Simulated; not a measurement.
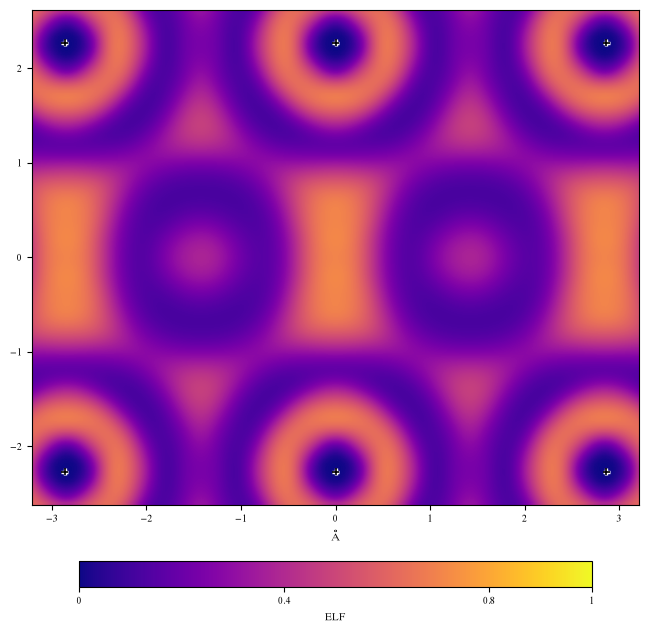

The electron localisation function on a plane through atoms (crosses mark nuclei in the plane).

These are results of an electronic-structure code, DFT LDA, scalar-relativistic, plane waves, PAW, not measurements.

Candidates:
A. GaBi, a = 6.33 Å, b = 6.33 Å, c = 6.33 Å, α = 90.00°, β = 90.00°, γ = 90.00°. Space group F-43m; a generated structure, not necessarily the stable one.
B. Ti, a = 2.86 Å, b = 2.86 Å, c = 4.53 Å, α = 90.00°, β = 90.00°, γ = 120.00°. Space group P6₃/mmc; computed without spin polarisation.

Which candidate gave the map?

Answer. Candidate B: Ti on the (100) plane of the conventional cell, which holds Ti. Ti–Ti (2.86 Å): the ELF is about 0.25 at the midpoint (no localised pair shows between them).

Timing: of two timed runs behind this (inputs of 2 atoms), the shorter took 4.3 s of wall time and the longer 25 s, on 1 to 2 threads of Intel Xeon Platinum 8488C (Sapphire Rapids). The hosts were shared, and the program was a development build.
